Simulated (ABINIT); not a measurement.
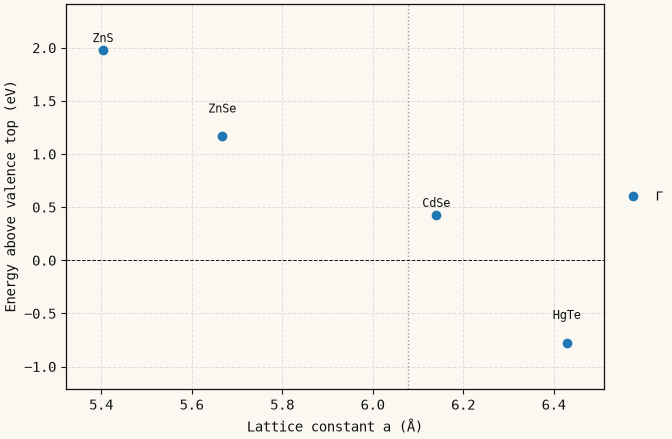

Lowest conduction level at Γ, counted from the valence-band top at Γ, for five zincblende crystals against the lattice constant, each in its database cell. A negative value at Γ means that the s-like level, then filled, lies under the p-like triplet: the bands are inverted and there is no gap. All by ABINIT with PBEsol, without spin-orbit coupling, no moments; potentials: PseudoDojo NC SR PBEsol v0.4.1 standard.

| compound | a (Å) | k mesh | Γ (eV) |
| --- | --- | --- | --- |
| ZnS | 5.404 | 7×7×7 | 1.98 |
| ZnSe | 5.668 | 6×6×6 | 1.17 |
| CdSe | 6.141 | 6×6×6 | 0.42 |
| HgTe | 6.429 | 5×5×5 | −0.77 |

HgSe (a = 6.078 Å, dotted line) is left out. Estimate its values.

A straight line through the other values at Γ gives 0.28 eV. The run gives −1.04 eV at Γ, so the line misses by 1.32 eV: the lattice constant alone doesn't fix the gap.

Does the value at Γ follow the lattice constant?

Loosely: it tends to fall by about 2.8 eV per Å (correlation −0.88), from −1.04 eV in HgSe to 1.98 eV in ZnS.

Spin-orbit coupling is left out, which matters for Hg, Te and Se. CdSe: the cell is a database's computed one, not the measured one.

Run times: 5 timed runs behind this (PBEsol single point; inputs of 2 atoms) needed 33 s to 1.7 min of wall time each (median 53 s), on one thread of Arm Neoverse V1 or Arm Neoverse V2. Launch command: `abinit run.abi > log 2>&1`. The hosts were shared with other jobs.
